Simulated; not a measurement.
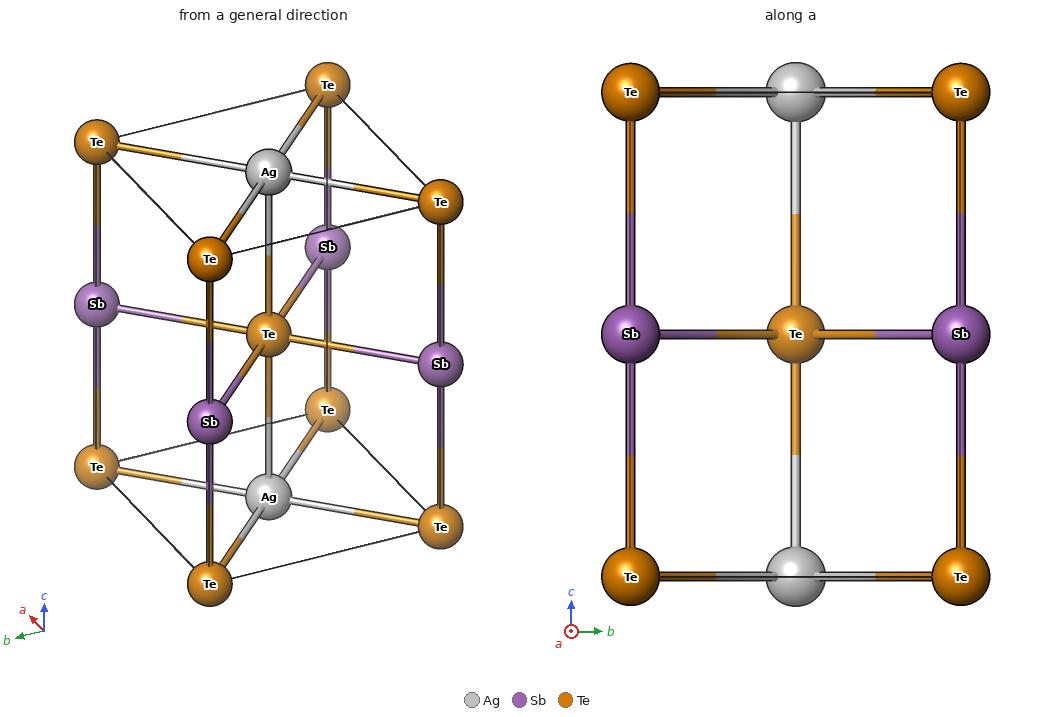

View from a general direction and along the a axis, drawn as a ball-and-stick model. The parallelepiped is the conventional unit cell.

The box has a = 4.257 Å, b = 4.257 Å, c = 6.241 Å, α = 90.00°, β = 90.00°, γ = 90.00°.

Question: What is the formula unit?

Answer: AgSbTe2. The cell holds 1 Ag, 1 Sb, 2 Te, counting shared atoms by their share.

Question: Give the space group.

Answer: P4/mmm (No. 123), with Ag on 1c, Sb on 1b, Te on 1a and Te on 1d.

Question: Describe the connectivity.

Answer: The bonds build a three-dimensional framework.

Provenance: a measured structure from the Crystallography Open Database. Earlier steps of the study may have refined or changed the cell and positions. It went into a calculation with the program.

Cost: the r2SCAN single point behind this (4 atoms in its input) needed 19 s (wall time) on 2 threads (processor not recorded). The program was a development build.
